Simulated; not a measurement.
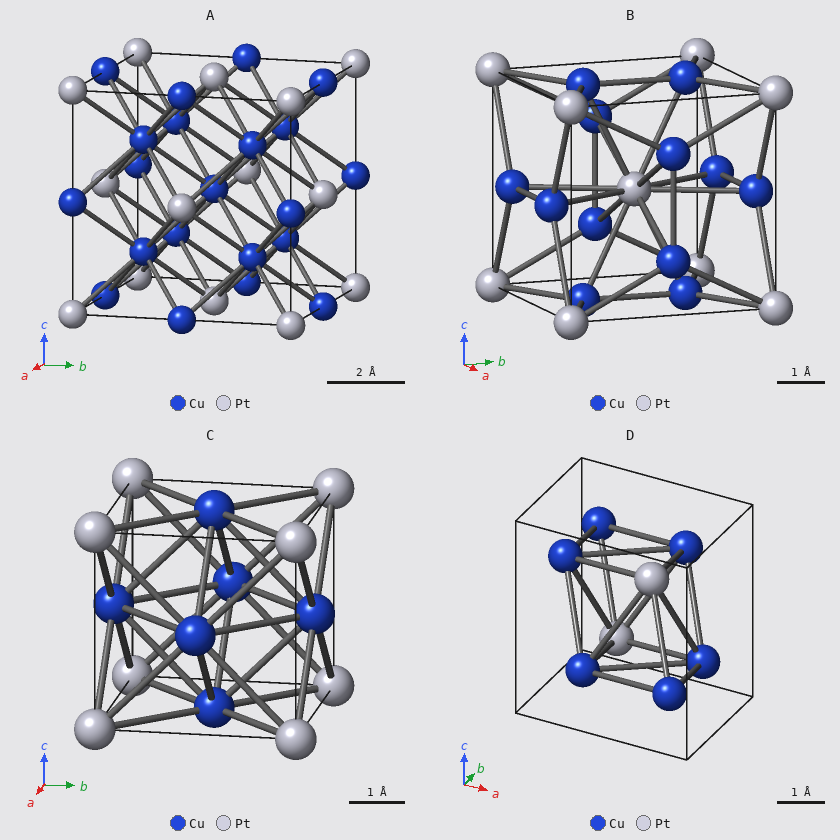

Four structures of Cu₃Pt, each relaxed to rest (conventional cells in solid outline, small ones repeated, each panel with its own scale). Method: DFT PBE, scalar-relativistic, plane waves, PAW, without spin polarisation.

**Name the structure in each panel.**

A: D0₃ (BiF₃ or Fe₃Al type), Fm-3m; B: Cr₃Si (A15) type, Pm-3n; C: Cu₃Au (L1₂) type, Pm-3m; D: 8 atoms a cell on a primitive hexagonal lattice, P6_3/mmc.

**Which of these is lowest in energy, and how far above it do the others lie?**

C, then D (+22 meV/atom), A (+56 meV/atom) and B (+110 meV/atom), energies at zero smearing.

**Collect the results in a table.**

| panel | structure | E − E(lowest) (meV/atom) | volume (Å³/atom) | gap (eV) |
| --- | --- | --- | --- | --- |
| C | Pm-3m | 0 | 12.9 | metal |
| D | P6_3/mmc | 22 | 13.0 | metal |
| A | Fm-3m | 56 | 13.0 | metal |
| B | Pm-3n | 110 | 13.3 | metal |

Some of these may be structure types tried for this composition rather than known phases, and the most stable form need not be among them. Gaps are taken on the k-mesh or band path of each run.

Run times: 4 timed runs behind this (PBE cell relaxation; inputs of 4 to 8 atoms) needed 21 s to 5.6 min of wall time each, on 1 to 2 threads of Arm Neoverse V1 or Arm Neoverse V2. The hosts were shared with other jobs. The program was a development build.
